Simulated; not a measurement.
Here is a crystal structure:

```xyz
3
Lattice="3.1835 -0.2388 0.0000 -1.7985 2.8764 0.0000 0.0000 0.0000 16.9506" Properties=species:S:1:pos:R:3 pbc="T T T"
W    -0.1379    1.8380    8.4753
S     1.5228    0.7996    6.9158
S     1.5228    0.7996   10.0348
```

Q: Describe what this structure looks like.

A: Its composition is WS2. The cell has 3 atoms, namely 1 W, 2 S. With all contacts inside bonding distance counted, the coordination numbers are W 8 and S 3. Some metal-metal contacts may not be counted.

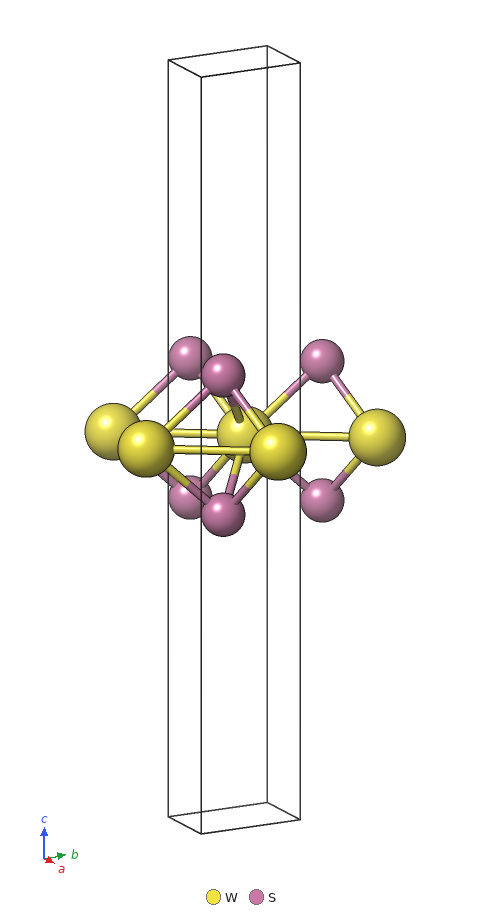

The structure above is drawn in ball-and-stick style and viewed slightly off an axis. The simulation cell is outlined; an atom on or near a face, edge or corner is repeated at each equivalent position. Bonded atoms from the next cells complete the picture.

The cell started as a structure listed in the Materials Project. The cell was then strained or its atoms displaced on purpose. An electronic-structure calculation with the program was run on it.

At this level of theory the run's own cell isn't at rest (forces up to 1.1 eV/Å), so its distances can differ from those at equilibrium, the more so the softer the solid.

Run time: the r2SCAN single point behind this (3 atoms in its input) took 2.9 min on one thread of Intel Xeon at 2.5 GHz (Skylake/Cascade Lake), with a peak memory of 0.88 GiB. Command: `dft run input.yaml --threads 1 --pin off --max-ram 2560MiB --backend cpu --events-out ev --progress --plain --runs-dir out`. The host was shared, so the time is rough. The program was a development build.
